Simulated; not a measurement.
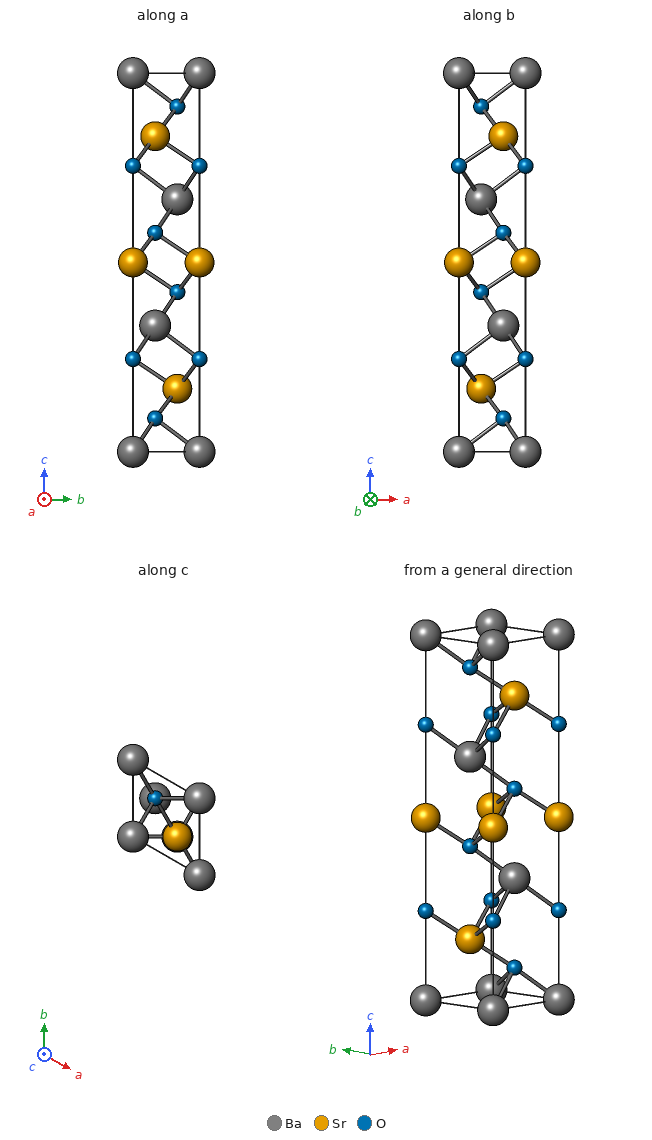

Shown here is a ball-and-stick view of the crystal, taken along the a axis, along the b axis, along the c axis and from a general direction. The frame is the conventional unit cell; atoms at its boundary are shown with their periodic copies.

The lattice constants are a = 3.745 Å, b = 3.745 Å, c = 18.459 Å, α = 90.00°, β = 90.00°, γ = 120.00°.

### Work out the formula from the picture.

BaSrO2. The cell holds 3 Ba, 3 Sr, 6 O, counting shared atoms by their share.

### Which Bravais lattice does it have?

Rhombohedral (trigonal R) lattice; the crystal system is trigonal.

### Name the space group.

R-3m (No. 166), with Ba on 3a, Sr on 3b and O on 6c.

### To which structure type does it belong?

Α-NaFeO₂ type.

### In how many dimensions do the bonds extend?

The bonds build a three-dimensional framework.

The model was built from a structure listed in the Materials Project. Earlier steps of the study may have refined or changed the cell and positions. The program was used for an electronic-structure calculation on it.

The PBEsol single point behind this (4 atoms in its input) took 4.2 s (wall time) on 2 threads of AMD EPYC 7R13 (Zen 3), with a peak memory of 0.67 GiB. The command was `dft run input.yaml --threads 2 --pin off --max-ram 20275MiB --backend cpu --events-out ev --progress --plain --runs-dir out`. The host was shared with other jobs. The program was a development build.
